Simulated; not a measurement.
System: P, space group Pmna (No. 53).

Starting cell:
```yaml
crystal:
  lattice:
    - [3.28373, 0.00000, 0.00000]
    - [0.00000, 34.85703, 0.00000]
    - [0.00000, 0.00000, 4.63208]
  atoms:
    - { symbol: P, position: [0.00000, 0.97026, 0.59215] }
    - { symbol: P, position: [0.00000, 0.02974, 0.40785] }
    - { symbol: P, position: [0.50000, 0.02974, 0.09215] }
    - { symbol: P, position: [0.50000, 0.97026, 0.90785] }
```

How it was computed, with an electronic-structure code: homogeneous strain of a crystal along one Voigt pattern with engineering shear, fractional coordinates fixed, by plane-wave density functional theory with PAW datasets, free energies less that of the undisturbed cell; scalar-relativistic. Level: r2SCAN, no spin polarisation.

```json
{"setting": "wave cutoff", "value": "500 eV"}
{"setting": "k mesh", "value": "8×1×6"}
{"setting": "occupations", "value": "Gaussian"}
{"setting": "smearing width", "value": "0.05 eV"}
{"setting": "k shift", "value": "(0, 0, 0) (mesh steps)"}
{"setting": "start", "value": "as given"}
{"setting": "strain pattern", "value": "(1, 1, 0, 0, 0, 0) (xx yy zz yz xz xy with engineering shear)"}
```

Predict the energy change and tensile stress summed over the strain pattern against strain. The strain takes the values −0.1500, −0.1125, −0.0750, −0.0375, 0.0000, 0.0375, 0.0750, 0.1125, 0.1312, 0.1500.

The energy rises on both sides of the starting structure, which is therefore the lowest of these points. The energy change is 825 meV/atom at strain −0.1500 and 364 meV/atom at 0.1500; the lowest computed point is at strain 0.0000 (0 meV/atom), in a single well. The tensile stress summed over the strain pattern rises from −18.3 GPa at strain −0.1500 to 4.4 GPa at 0.1500, and changes sign near 0.004. The slope of tensile stress is 59.4 GPa.

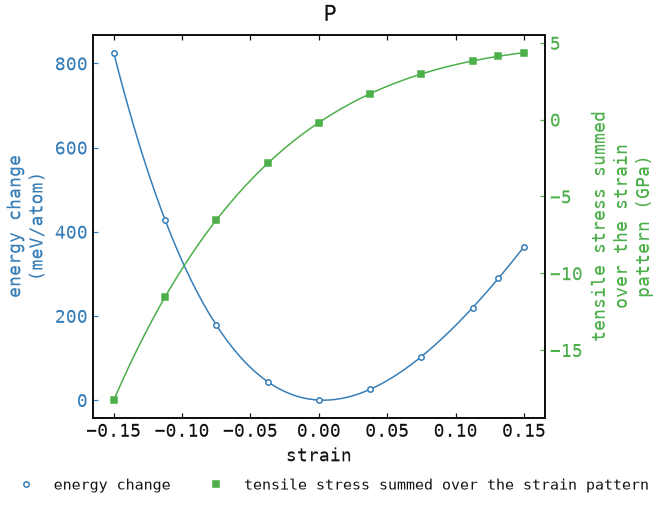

Note: reference crystal is not relaxed.

Time and hardware: 10 of the runs behind this (r2SCAN single point; inputs of 4 atoms) needed 21 to 36 s of wall time each (median 27 s), on one thread of Arm Neoverse V2. Launch command: `dft run input.yaml --threads 1 --pin off --max-ram 2560MiB --backend cpu --events-out ev --progress --plain --runs-dir out`. The hosts were shared, so the times are rough. The program was a development build.
